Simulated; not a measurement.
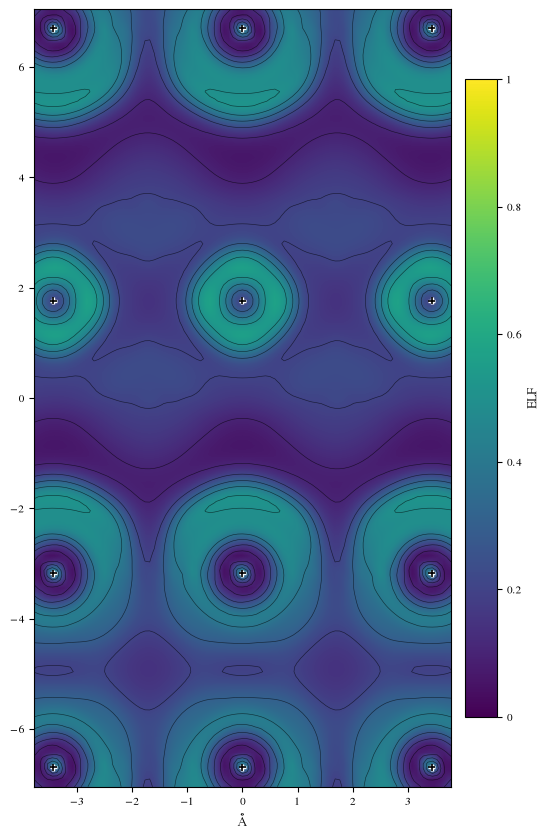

The electron localisation function on a plane through atoms (crosses mark nuclei in the plane).

Computed with an electronic-structure code, DFT PBE, spin-orbit coupling, plane waves, PAW.

Candidates:
A. Bi2Pd, a = 3.43 Å, b = 3.43 Å, c = 13.40 Å, α = 90.00°, β = 90.00°, γ = 90.00°. Space group I4/mmm; started from the Bi2Pd prototype.
B. LaSi3Rh, a = 4.29 Å, b = 4.29 Å, c = 9.88 Å, α = 90.00°, β = 90.00°, γ = 90.00°. Space group I4mm; a structure from a database of computed crystals, not necessarily the ambient phase; started from the LaSi3Rh prototype, which need not be the ambient phase.

Question: Which system is this?

Answer: Candidate A: Bi2Pd on the (100) plane of the conventional cell, which holds Bi and Pd. Bi–Bi (3.43 Å): the ELF is about 0.20 at the midpoint: no localised pair shows between them. Bi–Bi (3.52 Å): the ELF is about 0.20 at the midpoint; no shared electron pair shows on this line.

Run times: of two timed runs behind this (inputs of 3 to 5 atoms), the shorter needed 4.5 min of wall time and the longer 8.4 min, on 4 threads of Arm Neoverse V2. The hosts were shared, and the program was a development build.
